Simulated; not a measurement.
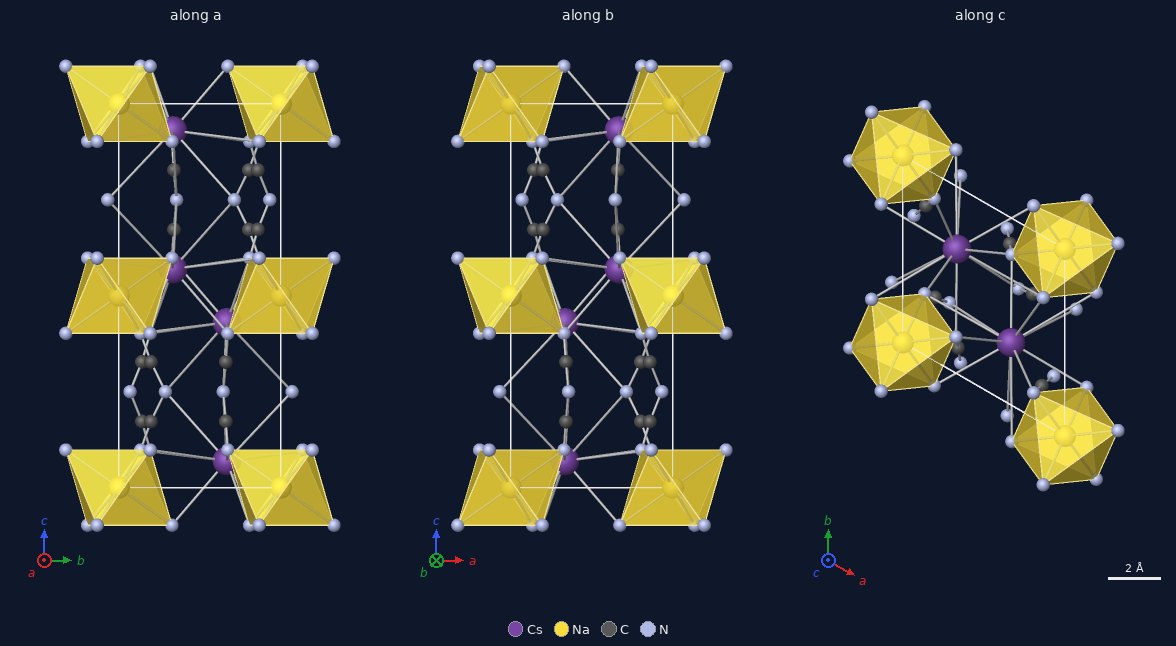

View along the a axis, along the b axis and along the c axis, drawn as a polyhedral model. The frame is the conventional unit cell; atoms at its boundary are shown with their periodic copies. Some atoms of the next cells are drawn as well.

The composition is Cs₂NaC₆N₉.

> Give the coordination environment of C.

Two N in a nearly linear arrangement at about 1.2 to 1.3 Å.

> How is Na coordinated?

Each Na has six N in an octahedral arrangement at about 2.5 Å.

> Which coordination polyhedra are shown, and how do they join?

The polyhedra are NaN6 octahedra; they share no atoms with one another.

The initial geometry was a structure listed in the Materials Project. Earlier steps of the study may have refined or changed the cell and positions. It went into a calculation with the program.

At this level of theory the cell isn't at rest (force components up to 1.0 eV/Å), so its distances can differ from those at equilibrium, the more so the softer the solid.

The run behind this (36 atoms in its input) took 96 s (wall time) on one thread of Intel Xeon 6975P-C (Granite Rapids). The command was `dft run input.yaml --threads 1 --pin off --max-ram 2560MiB --backend cpu --events-out ev --progress --plain --runs-dir out`. The host was shared with other jobs. The program was a development build.
